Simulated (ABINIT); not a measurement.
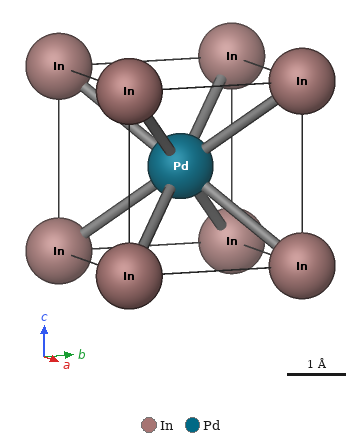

Fig. 1: The input geometry (ball-and-stick view of the cell of the calculation, seen slightly off an axis). Near neighbours in the crystal (not all of them lie inside the picture): In has 8 Pd at 2.83 Å; Pd has 8 In at 2.83 Å.

Single-point calculation of InPd

InPd (2 atoms in the cell), computed with Kohn-Sham DFT of a periodic cell, LDA, PseudoDojo NC SR PBE v0.4 stringent, no spin polarisation (ABINIT 10.8.3).

The structure derives from a Materials Project entry.

### The program's output
```
.Version 10.8.3 of ABINIT
 Symmetries : space group Pm -3 m (#221); Bravais cP (primitive cubic)
================================================================================
 Values of the parameters that define the memory need of the present run
     intxc =       0    ionmov =       0      iscf =       7    lmnmax =       6
     lnmax =       6     mgfft =      36  mpssoang =       3    mqgrid =    3001
     natom =       2  nloc_mem =       1    nspden =       1   nspinor =       1
    nsppol =       1      nsym =      48    n1xccc =    2501    ntypat =       2
    occopt =       7   xclevel =       1
       mpw =        2996          nfft =       46656          nkpt =          35
================================================================================
================================================================================

--------------------------------------------------------------------------------
------------- Echo of variables that govern the present computation ------------
--------------------------------------------------------------------------------
 -outvars: echo values of preprocessed input variables --------
            acell      6.1829661455E+00  6.1829661455E+00  6.1829661455E+00 Bohr
              amu      1.14820000E+02  1.06420000E+02
             ecut      4.10000000E+01 Hartree
           enunit           2
              ixc           7
         kptrlatt        8    0    0      0    8    0      0    0    8
          kptrlen      4.94637292E+01
            natom           2
            nband          34
            ngfft          36      36      36
             nkpt          35
            nstep         100
             nsym          48
           ntypat           2
           occopt           7
           prtden           0
        prtebands           0
           prteig           0
            prtwf           0
          spgroup         221
           tolvrs      1.00000000E-10
           tsmear      3.67493222E-03 Hartree
            typat      1  2
           xangst      0.0000000000E+00  0.0000000000E+00  0.0000000000E+00
                       1.6359423889E+00  1.6359423889E+00  1.6359423889E+00
            xcart      0.0000000000E+00  0.0000000000E+00  0.0000000000E+00
                       3.0914830728E+00  3.0914830728E+00  3.0914830728E+00
             xred      0.0000000000E+00  0.0000000000E+00  0.0000000000E+00
                       5.0000000000E-01  5.0000000000E-01  5.0000000000E-01
            znucl       49.00000   46.00000

================================================================================

 chkinp: Checking input parameters for consistency.

================================================================================
== DATASET  1 ==================================================================

--- !DatasetInfo
iteration_state: {dtset: 1, }
dimensions: {natom: 2, nkpt: 35, mband: 34, nsppol: 1, nspinor: 1, nspden: 1, mpw: 2996, }
cutoff_energies: {ecut:  41.0, pawecutdg:  -1.0, }
electrons: {nelect:   3.90000000E+01, charge:   0.00000000E+00, occopt:   7.00000000E+00, tsmear:   3.67493222E-03, }
meta: {optdriver: 0, ionmov: 0, optcell: 0, iscf: 7, paral_kgb: 0, }
...

 Exchange-correlation functional for the present dataset will be:
  LDA: Perdew-Wang 92 LSD fit to Ceperley-Alder data - ixc=7
  J.P.Perdew and Y.Wang, PRB 45, 13244 (1992)

 Real(R)+Recip(G) space primitive vectors, cartesian coordinates (Bohr,Bohr^-1):
 R(1)=  6.1829661  0.0000000  0.0000000  G(1)=  0.1617347  0.0000000  0.0000000
 R(2)=  0.0000000  6.1829661  0.0000000  G(2)=  0.0000000  0.1617347  0.0000000
 R(3)=  0.0000000  0.0000000  6.1829661  G(3)=  0.0000000  0.0000000  0.1617347
 Unit cell volume ucvol=  2.3636905E+02 bohr^3
 Angles (23,13,12)=  9.00000000E+01  9.00000000E+01  9.00000000E+01 degrees

 getcut: wavevector=  0.0000  0.0000  0.0000  ngfft=  36  36  36
         ecut(hartree)=     41.000   => boxcut(ratio)=   2.01999

--- Pseudopotential description ------------------------------------------------
- pspini: atom type   1  psp file is ./In.upf
12 -101130 2 -1 1964                          pspcod,pspxc,lmax,lloc,mmax
     nproj     2     2     2

- pspini: atom type   2  psp file is ./Pd.upf
12 -101130 2 -1 1252                          pspcod,pspxc,lmax,lloc,mmax
     nproj     2     2     2

   2.33475232E+03                                ecore*ucvol(ha*bohr**3)
--------------------------------------------------------------------------------

================================================================================

--- !BeginCycle
iteration_state: {dtset: 1, }
solver: {iscf: 7, nstep: 100, nline: 4, wfoptalg: 0, }
tolerances: {tolvrs: 1.00E-10, }
...

     iter   Etot(hartree)      deltaE(h)  residm     vres2
 ETOT  1  -334.12584102715    -3.341E+02 1.427E-01 1.026E+03
 ETOT  2  -333.91113545098     2.147E-01 3.216E-02 2.373E+03
 ETOT  3  -334.48754199402    -5.764E-01 8.878E-03 2.478E+01
 ETOT  4  -334.49237517134    -4.833E-03 4.312E-03 3.026E+00
 ETOT  5  -334.49290584756    -5.307E-04 1.330E-03 3.475E-01
 ETOT  6  -334.49296855468    -6.271E-05 4.304E-03 8.420E-03
 ETOT  7  -334.49297013887    -1.584E-06 4.838E-04 7.842E-06
 ETOT  8  -334.49297014111    -2.240E-09 1.136E-03 3.373E-06
 ETOT  9  -334.49297014188    -7.717E-10 5.110E-04 3.683E-08
 ETOT 10  -334.49297014191    -2.819E-11 8.395E-04 1.058E-11

 At SCF step   10       vres2   =  1.06E-11 < tolvrs=  1.00E-10 =>converged.

 Cartesian components of stress tensor (hartree/bohr^3)
  sigma(1 1)=  2.37582464E-04  sigma(3 2)=  0.00000000E+00
  sigma(2 2)=  2.37582464E-04  sigma(3 1)=  0.00000000E+00
  sigma(3 3)=  2.37582464E-04  sigma(2 1)=  0.00000000E+00

--- !ResultsGS
iteration_state: {dtset: 1, }
comment   : Summary of ground state results
lattice_vectors:
- [  6.1829661,   0.0000000,   0.0000000, ]
- [  0.0000000,   6.1829661,   0.0000000, ]
- [  0.0000000,   0.0000000,   6.1829661, ]
lattice_lengths: [   6.18297,    6.18297,    6.18297, ]
lattice_angles: [ 90.000,  90.000,  90.000, ] # degrees, (23, 13, 12)
lattice_volume:   2.3636905E+02
convergence: {deltae: -2.819E-11, res2:  1.058E-11, residm:  8.395E-04, diffor: null, }
etotal    :  -3.34492970E+02
entropy   :   0.00000000E+00
fermie    :   4.15553660E-01
cartesian_stress_tensor: # hartree/bohr^3
- [  2.37582464E-04,   0.00000000E+00,   0.00000000E+00, ]
- [  0.00000000E+00,   2.37582464E-04,   0.00000000E+00, ]
- [  0.00000000E+00,   0.00000000E+00,   2.37582464E-04, ]
pressure_GPa:  -6.9899E+00
xred      :
- [  0.0000E+00,   0.0000E+00,   0.0000E+00, In]
- [  5.0000E-01,   5.0000E-01,   5.0000E-01, Pd]
cartesian_forces: # hartree/bohr
- [ -0.00000000E+00,  -0.00000000E+00,  -0.00000000E+00, ]
- [ -0.00000000E+00,  -0.00000000E+00,  -0.00000000E+00, ]
force_length_stats: {min:   0.00000000E+00, max:   0.00000000E+00, mean:   0.00000000E+00, }
...

 Integrated electronic density in atomic spheres:
 ------------------------------------------------
 Atom  Sphere_radius  Integrated_density
    1        2.00000         17.84095331
    2        2.00000         15.29861372
================================================================================

 ----iterations are completed or convergence reached----

 Mean square residual over all n,k,spin=   13.043E-07; max=  83.947E-05
 reduced coordinates (array xred) for    2 atoms
       0.000000000000      0.000000000000      0.000000000000
       0.500000000000      0.500000000000      0.500000000000
 rms dE/dt=  0.0000E+00; max dE/dt=  0.0000E+00; dE/dt below (all hartree)
    1       0.000000000000      0.000000000000      0.000000000000
    2       0.000000000000      0.000000000000      0.000000000000

 cartesian coordinates (angstrom) at end:
    1      0.00000000000000     0.00000000000000     0.00000000000000
    2      1.63594238888184     1.63594238888184     1.63594238888184

 cartesian forces (hartree/bohr) at end:
    1     -0.00000000000000    -0.00000000000000    -0.00000000000000
    2     -0.00000000000000    -0.00000000000000    -0.00000000000000
 frms,max,avg= 0.0000000E+00 0.0000000E+00   0.000E+00  0.000E+00  0.000E+00 h/b

 cartesian forces (eV/Angstrom) at end:
    1     -0.00000000000000    -0.00000000000000    -0.00000000000000
    2     -0.00000000000000    -0.00000000000000    -0.00000000000000
 frms,max,avg= 0.0000000E+00 0.0000000E+00   0.000E+00  0.000E+00  0.000E+00 e/A
 length scales=  6.182966145500  6.182966145500  6.182966145500 bohr
              =  3.271884777764  3.271884777764  3.271884777764 angstroms
 Fermi (or HOMO) energy (hartree) =   0.41555   Average Vxc (hartree)=  -0.48384
 Eigenvalues (hartree) for nkpt=  35  k points:
 kpt#   1, nband= 34, wtk=  0.00195, kpt=  0.0000  0.0000  0.0000 (reduced coord)
  -3.82134   -2.68347   -2.29575   -2.29575   -2.29575   -1.42511   -1.42511   -1.42511
  -0.12751   -0.12751   -0.11233   -0.11233   -0.11233    0.04655    0.27956    0.27956
   0.33608    0.33608    0.33608    0.57197    0.57197    0.57197    0.75696    0.81329
   0.81329    1.02056    1.02056    1.02056    1.18054    1.18054    1.18054    1.24182
   1.24182    1.29754
      occupation numbers for kpt#   1
   2.00000    2.00000    2.00000    2.00000    2.00000    2.00000    2.00000    2.00000
   2.00000    2.00000    2.00000    2.00000    2.00000    2.00000    2.00000    2.00000
   2.00000    2.00000    2.00000    0.00000    0.00000    0.00000    0.00000    0.00000
   0.00000    0.00000    0.00000    0.00000    0.00000    0.00000    0.00000    0.00000
   0.00000    0.00000
 prteigrs : prtvol=0 or 1, do not print more k-points.

 Fermi (or HOMO) energy (eV) =  11.30779   Average Vxc (eV)= -13.16609
 Eigenvalues (   eV  ) for nkpt=  35  k points:
 kpt#   1, nband= 34, wtk=  0.00195, kpt=  0.0000  0.0000  0.0000 (reduced coord)
-103.98406  -73.02082  -62.47048  -62.47048  -62.47048  -38.77923  -38.77923  -38.77923
  -3.46976   -3.46976   -3.05668   -3.05668   -3.05668    1.26669    7.60727    7.60727
   9.14533    9.14533    9.14533   15.56418   15.56418   15.56418   20.59795   22.13068
  22.13068   27.77097   27.77097   27.77097   32.12414   32.12414   32.12414   33.79155
  33.79155   35.30794
 prteigrs : prtvol=0 or 1, do not print more k-points.

--- !EnergyTerms
iteration_state     : {dtset: 1, }
comment             : Components of total free energy in Hartree
kinetic             :  1.12961016150574E+02
hartree             :  7.90686582601068E+01
xc                  : -4.87822393202216E+01
Ewald energy        : -2.24552108146740E+02
psp_core            :  9.87757213979058E+00
local_psp           : -2.47564879142657E+02
non_local_psp       : -1.55007081843900E+01
internal            : -3.34492688243537E+02
'-kT*entropy'       : -2.81898370253880E-04
total_energy        : -3.34492970141908E+02
total_energy_eV     : -9.10201740709684E+03
band_energy         : -3.27546049144302E+01
...

 Cartesian components of stress tensor (hartree/bohr^3)
  sigma(1 1)=  2.37582464E-04  sigma(3 2)=  0.00000000E+00
  sigma(2 2)=  2.37582464E-04  sigma(3 1)=  0.00000000E+00
  sigma(3 3)=  2.37582464E-04  sigma(2 1)=  0.00000000E+00

-Cartesian components of stress tensor (GPa)         [Pressure= -6.9899E+00 GPa]
- sigma(1 1)=  6.98991741E+00  sigma(3 2)=  0.00000000E+00
- sigma(2 2)=  6.98991741E+00  sigma(3 1)=  0.00000000E+00
- sigma(3 3)=  6.98991741E+00  sigma(2 1)=  0.00000000E+00

== END DATASET(S) ==============================================================
================================================================================

 -outvars: echo values of variables after computation  --------
            acell      6.1829661455E+00  6.1829661455E+00  6.1829661455E+00 Bohr
           etotal     -3.3449297014E+02
            fcart     -0.0000000000E+00 -0.0000000000E+00 -0.0000000000E+00
                      -0.0000000000E+00 -0.0000000000E+00 -0.0000000000E+00
           strten      2.3758246361E-04  2.3758246361E-04  2.3758246361E-04
                       0.0000000000E+00  0.0000000000E+00  0.0000000000E+00
           xangst      0.0000000000E+00  0.0000000000E+00  0.0000000000E+00
                       1.6359423889E+00  1.6359423889E+00  1.6359423889E+00
             xred      0.0000000000E+00  0.0000000000E+00  0.0000000000E+00
                       5.0000000000E-01  5.0000000000E-01  5.0000000000E-01
 Calculation completed.
```

The run was set up as follows.

### Input
```
# Pseudopotentials
pp_dirpath "./"
pseudos "In.upf, Pd.upf"

# Structure
acell 6.1829661455 6.1829661455 6.1829661455
rprim
     1.0000000000     0.0000000000     0.0000000000
     0.0000000000     1.0000000000     0.0000000000
     0.0000000000     0.0000000000     1.0000000000
ntypat 2
znucl 49 46
natom 2
typat 1 2
xred
     0.0000000000     0.0000000000     0.0000000000
     0.5000000000     0.5000000000     0.5000000000

# Plane-wave basis
ecut 1115.666836 eV

# k points
kptopt 1
ngkpt 8 8 8
nshiftk 1
shiftk 0.0 0.0 0.0

# Exchange and correlation
ixc 7

# Bands and occupations
nband 34
occopt 7
tsmear 0.1 eV

# SCF cycle
nstep 100
tolvrs 1.0e-10

# Output
iomode 3
prtwf 0
prtden 0
prteig 0
prtebands 0
enunit 2
```

Launched with:
```bash
abinit run.abi > log 2>&1
```

### Summary

| quantity | value |
| --- | --- |
| outcome | converged |
| space group (tolerance 0.01 Å) | Pm-3m (221) |
| electrons treated | 39 |
| free energy | −9102.0174 eV |
| Fermi energy | 11.308 eV |
| gap on the k-point mesh | none (metallic) |
| pressure | −6.99 GPa |
| largest force (length of the vector) | under 0.001 eV/Å |
| hardware | 1 thread of Arm Neoverse V1, 24 GiB of memory available, shared host |
| wall time | 99 s |
| peak memory | 0.11 GiB |

The cell is under a tension of 7.0 GPa at this level, so it is not at its volume of zero pressure.
